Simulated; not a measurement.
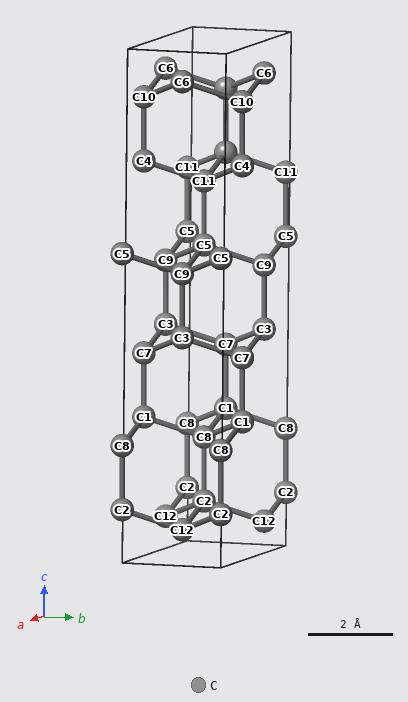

**Figure 1.** The structure as given in the input (ball-and-stick view of the cell 2 times as large as that of the calculation, set on its symmetry axes, seen slightly off an axis; atoms are numbered from 1 in the order of the input).

# Mending a single-point calculation on C

System: C (C2/m, 12 atoms in the cell, total charge +10).
Method of run A: DFT, PBE, plane waves, PAW, no spin polarisation.

The structure derives from an entry of the Crystallography Open Database. Some settings of this run were made unusual or wrong on purpose. Text and figures count atoms from 1; the logs count them from 0 in places.

**Input, run A**
```yaml
crystal:
  lattice:
    - [1.7857375322, -1.7857375322, 0.0]
    - [1.7857375322, 0.0, -1.7857375322]
    - [10.4169213203, 5.505964533, 5.505964533]
  atoms:
    - { symbol: C, position: [0.4183631933, 0.4183631933, 0.2708666667] }
    - { symbol: C, position: [-0.09552014, -0.09552014, 0.1042] }
    - { symbol: C, position: [-0.0677534733, -0.0677534733, 0.4375333333] }
    - { symbol: C, position: [-0.0399868067, -0.0399868067, 0.7708666667] }
    - { symbol: C, position: [0.44612986, 0.44612986, 0.6042] }
    - { symbol: C, position: [-0.5261034733, -0.5261034733, 0.9375333333] }
    - { symbol: C, position: [0.3037756933, 0.3037756933, 0.3958666667] }
    - { symbol: C, position: [0.78989236, 0.78989236, 0.2292] }
    - { symbol: C, position: [-0.1823409733, -0.1823409733, 0.5625333333] }
    - { symbol: C, position: [-0.1545743067, -0.1545743067, 0.8958666667] }
    - { symbol: C, position: [-0.66845764, -0.66845764, 0.7292] }
    - { symbol: C, position: [0.2760090267, 0.2760090267, 0.0625333333] }
basis:
  ecutwfc: 420
kpoints:
  mp_grid: { grid: [10, 10, 2] }
hamiltonian:
  xc: pbe
scf:
  occupations: { method: gaussian, width: 0.05 }
  max_iter: 80
output:
  forces: true
  eigenvalues: true
  stress: true
total_charge: 10
```

Launched with:
```bash
dft run input.yaml --threads 2 --pin off --max-ram 5120MiB --backend cpu --events-out ev --progress --plain --runs-dir out
```

Hardware: 2 threads of Intel Xeon (Granite Rapids), 192 GiB of memory available, shared host.

**Output, shortened to warnings, some set-up lines, iterations and results (run A)**
```
Basis set: ecut = 420 eV, 1345 PW (Γ), exchange–correlation on 36×36×180 points (8 copies of the dense FFT grid, shifted against one another)
Symmetry: 4 space group operations
k-points: 62 of 200
Initial density: superposition of atomic densities (neutral atoms scaled as one to the charged cell's electrons: chi_scale 0, normalization atom), corrected by the library's trained network
[...]
SCF iter   1: F=—  HF=-3109.383608 eV  |F-HF|=—  |Δ(HF+E_count)|=         —  Δρ=2.38e-2  dr2=6.03e-1  ethr=1.77e-3  ⟨swp⟩=5.9  Hψ=9249  notcnv=0  defer=45
SCF iter   2: F=—  HF=-3110.031915 eV  |F-HF|=—  |Δ(HF+E_count)|=   6.48e-1  Δρ=1.48e-2  dr2=4.56e-1  ethr=1.59e-3  ⟨swp⟩=2.0  Hψ=2847  notcnv=0  defer=304
SCF iter   3: F=—  HF=-3110.254051 eV  |F-HF|=—  |Δ(HF+E_count)|=   2.22e-1  Δρ=2.47e-3  dr2=2.31e-2  ethr=1.20e-3  ⟨swp⟩=2.4  Hψ=2342  notcnv=0  defer=313
SCF iter   4: F=—  HF=-3110.254297 eV  |F-HF|=—  |Δ(HF+E_count)|=   2.46e-4  Δρ=6.90e-4  dr2=8.28e-4  ethr=6.09e-5  ⟨swp⟩=1.6  Hψ=1771  notcnv=0  defer=313
SCF iter   5: F=—  HF=-3110.254156 eV  |F-HF|=—  |Δ(HF+E_count)|=   1.40e-4  Δρ=2.03e-4  dr2=3.16e-5  ethr=2.18e-6  ⟨swp⟩=2.1  Hψ=2323  notcnv=0  defer=313
SCF iter   6: F=—  HF=-3110.254185 eV  |F-HF|=—  |Δ(HF+E_count)|=   2.87e-5  Δρ=3.57e-5  dr2=6.38e-7  ethr=8.32e-8  ⟨swp⟩=2.6  Hψ=2779  notcnv=0  defer=313
SCF iter   7: F=-3110.254185 eV  HF=-3110.254185 eV  |F-HF|=2.05e-8  |Δ(HF+E_count)|=   2.43e-7  Δρ=8.92e-6  dr2=5.08e-8  ethr=2.63e-10  ⟨swp⟩=12.4  Hψ=10217  notcnv=0
SCF 1 converged in 7 iterations: F = -3110.254185 eV  dr2 = 5.08e-8
SCF converged after 7 iterations
Free energy (F): -3110.254185 eV
Harris-Foulkes:  -3110.254185 eV  (|F-HF|=2.05e-8)
Internal energy: -3110.248769 eV  (E = F + TS)
E sigma→0 (E₀):  -3110.251477 eV
Entropy (-TS):   -0.005416 eV (-0.451 meV/atom)
Fermi energy:    8.529932 eV
--- Per-component energies (eV) ---
  E_band       = 96.498823
  E_kinetic    = 800.869238
  E_local      = -594.997000  (includes V_loc(G=0)·N_el)
  E_nonlocal   = 284.045719
  E_hartree    = 105.075635
  E_xc         = -449.347478
  E_vxc        = -549.305110  (∫ρ·V_xc dr)
  E_paw        = -1169.425684  (= ΣΔE_a)
  E_vpaw       = -54.266075  (= ΣTr[D̂ρ^β])
  E_aug_tail   = 0.000053  (compensation charges beyond the density's cutoff)
  E_ewald      = -2086.469253
  E_smearing   = -0.005416  (= −TS)
  E_closure    = -0.000000  (closes the sum)
  E_deformation_potential = 214.801204  (in the stress; not in F)
  Σ components = -3110.254185   (vs F -3110.254185, Δ=0.00e0)
--- Forces (eV/Å), atoms counted from 1 ---
  atom   1  C      0.03033151     0.06272760     0.06272760
  atom   2  C      0.51481370    -0.48381888    -0.48381888
  atom   3  C      0.10850505    -0.02131627    -0.02131627
  atom   4  C      0.21786770     0.06311923     0.06311923
  atom   5  C      0.07256685    -0.03134602    -0.03134602
  atom   6  C      0.50622539    -0.35960852    -0.35960852
  atom   7  C     -0.07256685     0.03134602     0.03134602
  atom   8  C     -0.21786770    -0.06311923    -0.06311923
  atom   9  C     -0.10850505     0.02131627     0.02131627
  atom  10  C     -0.51481370     0.48381888     0.48381888
  atom  11  C     -0.03033151    -0.06272760    -0.06272760
  atom  12  C     -0.50622539     0.35960852     0.35960852
  max |Σ_I F_I| component: 1.11e-16 eV/Å
--- Stress (GPa, compression-positive) ---
      135.363112      -0.162855      -0.162855
       -0.162855     137.382839      -3.559859
       -0.162855      -3.559859     137.382839
  P = ⅓ Tr σ = 136.7096 GPa (1367.096 kbar)
```

What should be changed in this input?

Answer. The input was spoiled on purpose: a charge that the system can't hold (`total_charge`). So large a charge makes the cell unphysical, and its energy depends on the uniform background. The program still converged; that alone doesn't make its numbers results for the intended system.

A run of the same system that converges differs from this input as follows (lines with − go, lines with + come):
```diff
-  max_iter: 80
-total_charge: 10
```

**Output, shortened to warnings, some set-up lines, iterations and results (run B)**
```
Basis set: ecut = 420 eV, 1345 PW (Γ), exchange–correlation on 36×36×180 points (8 copies of the dense FFT grid, shifted against one another)
Symmetry: 4 space group operations
k-points: 62 of 200
Initial density: superposition of atomic densities (neutral atoms: chi_scale 0, normalization atom), corrected by the library's trained network
[...]
SCF iter   1: F=—  HF=-3009.170659 eV  |F-HF|=—  |Δ(HF+E_count)|=         —  Δρ=2.39e-3  dr2=2.95e-3  ethr=1.77e-3  ⟨swp⟩=6.0  Hψ=10256  notcnv=0  defer=68
SCF iter   2: F=—  HF=-3009.170632 eV  |F-HF|=—  |Δ(HF+E_count)|=   2.66e-5  Δρ=1.07e-3  dr2=2.80e-4  ethr=6.14e-6  ⟨swp⟩=2.0  Hψ=4141  notcnv=0  defer=154
SCF iter   3: F=—  HF=-3009.170906 eV  |F-HF|=—  |Δ(HF+E_count)|=   2.74e-4  Δρ=3.39e-4  dr2=2.61e-5  ethr=5.82e-7  ⟨swp⟩=2.1  Hψ=3032  notcnv=0  defer=25
SCF iter   4: F=—  HF=-3009.170978 eV  |F-HF|=—  |Δ(HF+E_count)|=   7.22e-5  Δρ=7.69e-5  dr2=9.90e-7  ethr=5.44e-8  ⟨swp⟩=2.0  Hψ=3271  notcnv=0  defer=25
SCF iter   5: F=-3009.170981 eV  HF=-3009.170981 eV  |F-HF|=8.33e-9  |Δ(HF+E_count)|=   2.37e-6  Δρ=1.06e-5  dr2=5.54e-8  ethr=2.06e-9  ⟨swp⟩=2.0  Hψ=3334  notcnv=0  defer=25
SCF iter   6: F=-3009.170981 eV  HF=-3009.170981 eV  |F-HF|=2.70e-9  |Δ(HF+E_count)|=   3.50e-8  Δρ=2.36e-6  dr2=5.49e-9  ethr=1.15e-10  ⟨swp⟩=6.5  Hψ=8392  notcnv=0
SCF 1 converged in 6 iterations: F = -3009.170981 eV  dr2 = 5.49e-9
SCF converged after 6 iterations
Free energy (F): -3009.170981 eV
Harris-Foulkes:  -3009.170981 eV  (|F-HF|=2.70e-9)
Internal energy: -3009.170981 eV  (E = F + TS)
E sigma→0 (E₀):  -3009.170981 eV
Fermi energy:    15.089902 eV
--- Per-component energies (eV) ---
  E_band       = 206.919892
  E_kinetic    = 1104.974764
  E_local      = -732.692009  (includes V_loc(G=0)·N_el)
  E_nonlocal   = 319.569714
  E_hartree    = 159.820496
  E_xc         = -583.959696
  E_vxc        = -724.926679  (∫ρ·V_xc dr)
  E_paw        = -1190.415103  (= ΣΔE_a)
  E_vpaw       = -79.646922  (= ΣTr[D̂ρ^β])
  E_aug_tail   = 0.000106  (compensation charges beyond the density's cutoff)
  E_ewald      = -2086.469253
  E_smearing   = -0.000000  (= −TS)
  E_closure    = 0.000000  (closes the sum)
  Σ components = -3009.170981   (vs F -3009.170981, Δ=0.00e0)
--- Forces (eV/Å), atoms counted from 1 ---
  atom   1  C     -0.00977895     0.00329061     0.00329061
  atom   2  C     -0.06968630     0.11572832     0.11572832
  atom   3  C     -0.00369743     0.00113739     0.00113739
  atom   4  C     -0.24520301     0.08137013     0.08137013
  atom   5  C     -0.02389939     0.00934484     0.00934484
  atom   6  C     -2.18763213     1.06793556     1.06793556
  atom   7  C      0.02389939    -0.00934484    -0.00934484
  atom   8  C      0.24520301    -0.08137013    -0.08137013
  atom   9  C      0.00369743    -0.00113739    -0.00113739
  atom  10  C      0.06968630    -0.11572832    -0.11572832
  atom  11  C      0.00977895    -0.00329061    -0.00329061
  atom  12  C      2.18763213    -1.06793556    -1.06793556
  max |Σ_I F_I| component: 2.22e-16 eV/Å
--- Stress (GPa, compression-positive) ---
       10.736127       4.390938       4.390938
        4.390940      -5.348671      -6.730472
        4.390940      -6.730472      -5.348671
  P = ⅓ Tr σ = 0.0129 GPa (0.129 kbar)
```

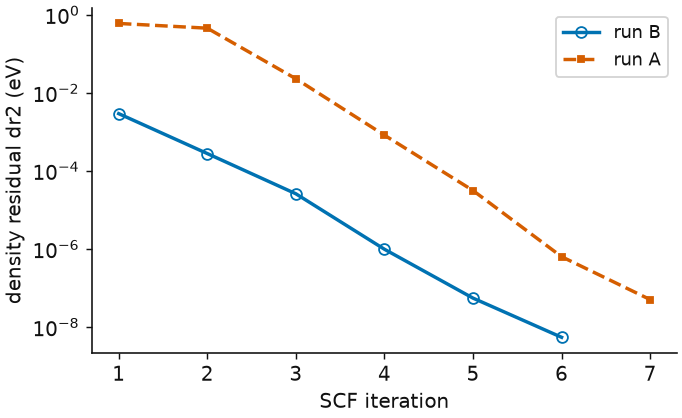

**Figure 2.** Convergence of the two runs: density residual dr2 against the SCF iteration. Run B takes 6 iterations in all, and run A takes 7.

**The two runs side by side**

| quantity | run A | run B |
| --- | --- | --- |
| outcome | converged | converged |
| free energy per atom (eV) | −259.1878 | −250.7642 |
| energy per atom, smearing taken to zero (eV) | −259.1876 | −250.7642 |
| gap on the mesh (eV) | 0.00 | 3.22 |
| pressure (GPa) | 136.71 | 0.01 |
| largest force (eV/Å) | 0.856 | 2.658 |
| SCF iterations | 7 | 6 |
| irreducible k-points | 62 | 62 |
| plane waves at Γ | 1345 | 1345 |
| wall time (shared host) | 2 s | 1.9 s |

The total energies belong to different systems, so their difference says nothing on which is more stable or more accurate. A gap of 3.22 eV opens on the mesh, where run A has none. The pressure goes from 136.71 to 0.01 GPa. The largest force goes from 0.856 to 2.658 eV/Å. A charged cell is computed with a uniform neutralising background, so its energy and pressure depend on the cell and aren't those of a real crystal. The SCF takes 6 iterations against 7.
